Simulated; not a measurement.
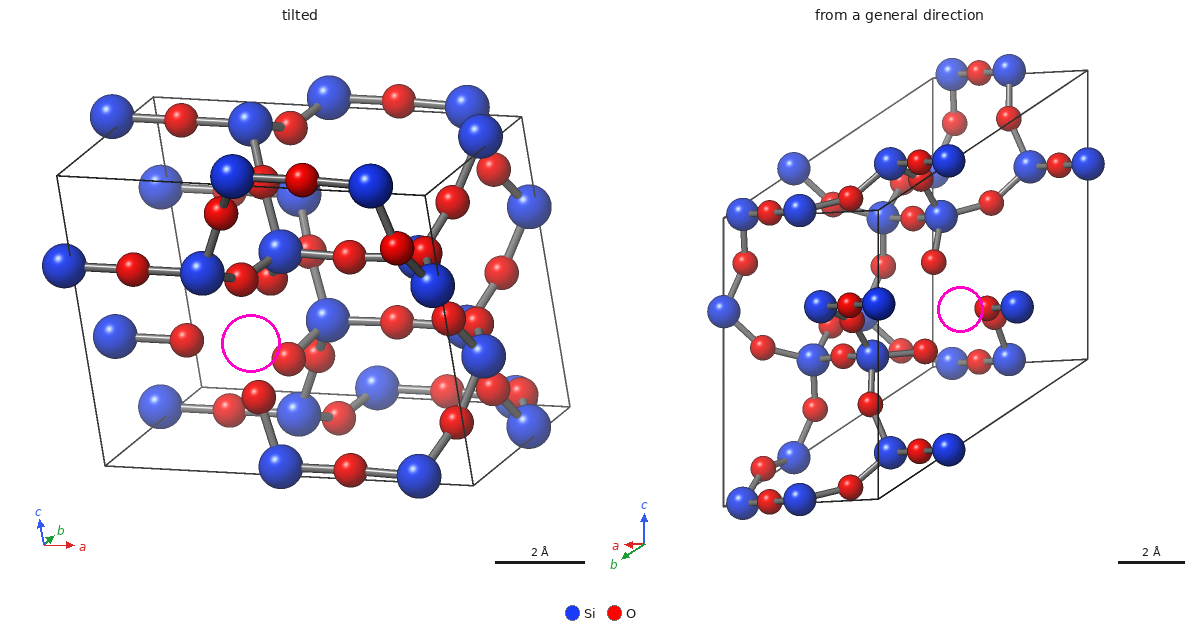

The figure gives a ball-and-stick picture of the atoms, viewed slightly off an axis and from a general direction. The edges of the supercell are marked. The host is SiO2, in a cell of 36 sites, and the cell is neutral. A ring marks the defect's site.

**What imperfection does the supercell contain?**

A silicon vacancy. Around the empty site lie four O at about 1.5 to 1.7 Å.

Method used: DFT PBE, scalar-relativistic, plane waves, PAW. It ran with 420 eV cutoff, 2×2×2 k-points, Gaussian smearing of 0.01 eV, collinear spins.

**Does the defect leave unpaired spin?**

Yes, a net moment of 4.0 μB per cell in this solution.

The atoms were relaxed in the host's cell with the program, DFT PBE, scalar-relativistic, plane waves, PAW.

Run time: the PBE relaxation behind this (35 atoms in its input) took 70 s of wall time on 4 threads (processor not recorded). The program was a development build.
